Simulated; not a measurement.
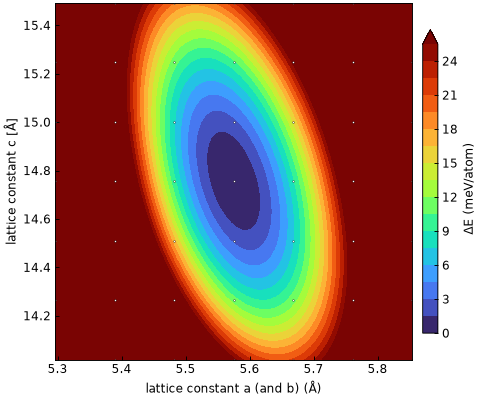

In₂O₃ (R-3c, No. 167; 10 atoms in the cell). 
- The energy is mapped over the lattice constants a and c of the conventional cell.
- Coordinates scanned: (1) lattice constant a (and b); (2) lattice constant c.
- Nothing is relaxed (fractional coordinates fixed).
- The scan uses a 7 × 7 grid.
- Points are written as (first, second).
- All energies are given in meV/atom relative to the lowest grid point.
- The band gap closes in part of the range.
- Method: DFT PBE, scalar-relativistic, plane waves, PAW. Settings: cutoff 520 eV, k-mesh 6×6×6, gaussian smearing 0.05 eV, no spin polarisation.

Drawn: filled contours, dots at the grid points, one colour for all values above the top of the scale. Between grid points the surface is interpolated.

Question: Estimate the position of the minimum and the force constants in these coordinates.

Answer: The interpolated minimum is at lattice constant a (and b) ≈ 5.575 Å, lattice constant c ≈ 14.755 Å. The curvatures there are about 21 eV/Å² and 0.88 eV/Å², with a cross term of about 1.9 eV/Å² (per cell of 10 atoms). Round the minimum the valley is somewhat tilted: raising lattice constant a (and b) shifts the best value of lattice constant c downwards (coupling k₁₂/√(k₁₁k₂₂) about 0.4).

Cost: the run behind this (10 atoms in its input) took 7.1 min of wall time on 2 threads of Intel Xeon Platinum 8375C (Ice Lake). Command: `dft run input.yaml --threads 2 --pin off --max-ram 4096MiB --backend cpu --events-out ev --progress --plain --runs-dir out`. The host was shared, and the program was a development build.
